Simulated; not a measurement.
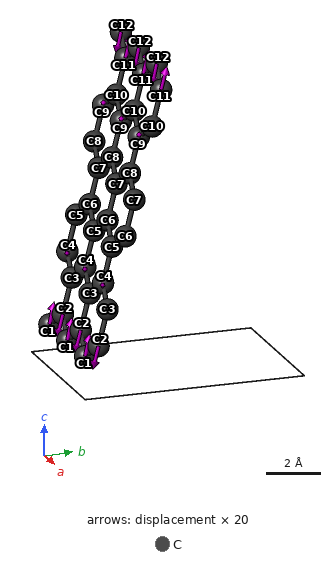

This is a relaxation of a slab of composition C (cut from the P6/mmm phase). The starting structure is drawn; purple arrows show the displacements, magnified 20 times.

The picture is a ball-and-stick view of the 3 × 1 repeat of the cell, outlined in the plane, without the vacuum, seen slightly off an axis.

Case: (1 0 1) slab, atoms relaxed. The slab is the (1 0 1) face of C.

All numbers below come from an electronic-structure code, DFT PBEsol, scalar-relativistic, plane waves, PAW. Settings: plane-wave cutoff 420 eV; k-point mesh 14 × 4 × 1; occupations gaussian; smearing width 0.1 eV; no spin polarisation; dipole correction; atoms relaxed in a fixed cell; force threshold 0.02 eV/Å; at most 60 steps.

What happened in the run?

The largest moves relative to the layer's centre, 0.047 Å, are those of C2 and C11. C11 goes at 14° to the normal (+c side). The cell stays as it was. Some distances before and after: C10–C11 1.420 → 1.470 Å, C11–C12 1.420 → 1.376 Å, C4–C5 1.420 → 1.431 Å, C3–C4 1.420 → 1.413 Å. Bond angles that change, for instance: C2–C1–C2 120.0° → 126.6°, C1–C2–C3 120.0° → 116.7°. The energy falls by 0.237 eV per cell of the calculation in 4 accepted moves (5 points after the start). The largest force component goes from 2.7 to 0.0082 eV/Å. The line search rejected the trial step at point 3 of the run, counted from 0.

Run time: the PBEsol relaxation behind this (12 atoms in its input) needed 12 min (wall time) on one thread of Intel Xeon at 2.7 GHz, with a peak memory of 0.87 GiB. Launch command: `dft run input.yaml --threads 1 --pin off --max-ram 2560MiB --backend cpu --events-out ev --progress --plain --runs-dir out`. The host was shared with other jobs. The program was a development build.
